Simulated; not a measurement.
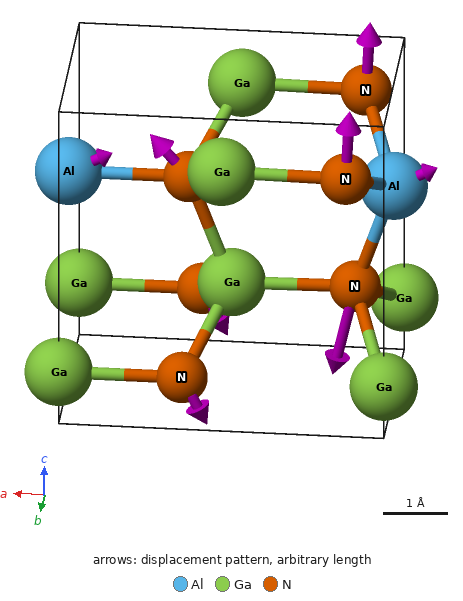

Normal modes of crystalline AlGa₃N₄, at the zone centre. The optical levels lie at 137, 151, 156, 192, 240, 255, 310, 393, 402, 547, 554, 556 (×2), 574, 593, 618, 639, 648, 680, 689, 697 cm⁻¹. One mode is drawn. The purple arrows are the displacements of the atoms (eigenvector over the root of the mass), of arbitrary overall length and sign. The picture is a ball-and-stick view of the cell of the calculation, seen from a free direction.

Method: DFT PBEsol, scalar-relativistic, plane waves, PAW. Set-up: plane-wave cutoff 420 eV; k-point mesh 6 × 8 × 6; occupations gaussian; smearing width 0.05 eV; no spin polarisation.

Frequencies are those without the non-analytic (LO–TO) term.

Question: Which of these frequencies is the drawn mode's?

Answer: The level at 697 cm⁻¹. This is the A′ mode, the highest optical level, infrared- and Raman-active by symmetry. The Ga atoms hardly move; it stretches the shortest Al–N bonds (1.89 Å); the kinetic energy is shared as N 92 %, Al 7 %, Ga 1 %.

Cost: the PBEsol phonon run behind this took 8 min of wall time on 2 threads of AMD EPYC 7R43 (Zen 3), with a peak memory of 0.81 GiB. The command was `dft run input.yaml --threads 2 --pin off --max-ram 5120MiB --backend cpu --events-out ev --progress --plain --runs-dir out`. The host was shared, so the time is rough. The program was a development build.
